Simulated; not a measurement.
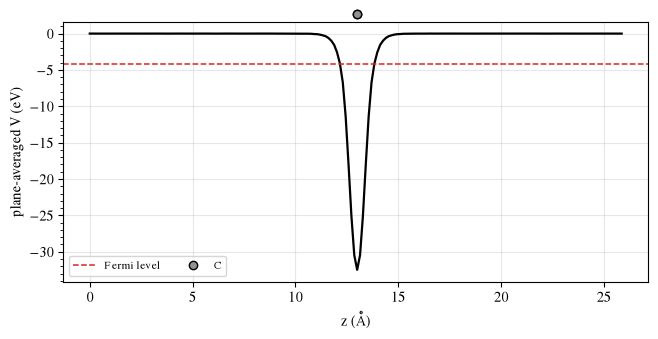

Figure 1: C (slab). Plane average of the electrostatic potential (local pseudopotential plus Hartree) felt by an electron across the slab. Circles mark the heights of the atoms.

Level of theory: DFT PBE+D3(BJ), scalar-relativistic, plane waves, PAW.

Core electrons are frozen (PAW), and the valence fields are smoothed inside the atomic spheres.

```cif
data_structure
_symmetry_space_group_name_H-M 'P 1'
_symmetry_Int_Tables_number 1
_cell_length_a 2.4657
_cell_length_b 2.4657
_cell_length_c 26.0015
_cell_angle_alpha 90.000
_cell_angle_beta 90.000
_cell_angle_gamma 60.000
_cell_volume 136.90
loop_
_atom_site_label
_atom_site_type_symbol
_atom_site_fract_x
_atom_site_fract_y
_atom_site_fract_z
_atom_site_occupancy
C1 C 0.16562 0.16562 0.50000 1
C2 C 0.49896 0.49896 0.50000 1
```

### How far above the Fermi level of the calculation is the vacuum level?

4.2 eV.

### How thick is the slab, and how wide the vacuum?

The outermost nuclei are 0.0 Å apart, in 1 atomic plane; the rest of the cell's height, 26.0 Å, is vacuum.

Time and hardware: a run of the PBE+D3(BJ) cell relaxation behind this (2 atoms in its input) needed 28 s on one thread (processor not recorded). Command: `dft run input.yaml --threads 1 --pin off --max-ram 3072MiB --backend cpu --events-out ev --progress --plain --runs-dir out`. The program was a development build.
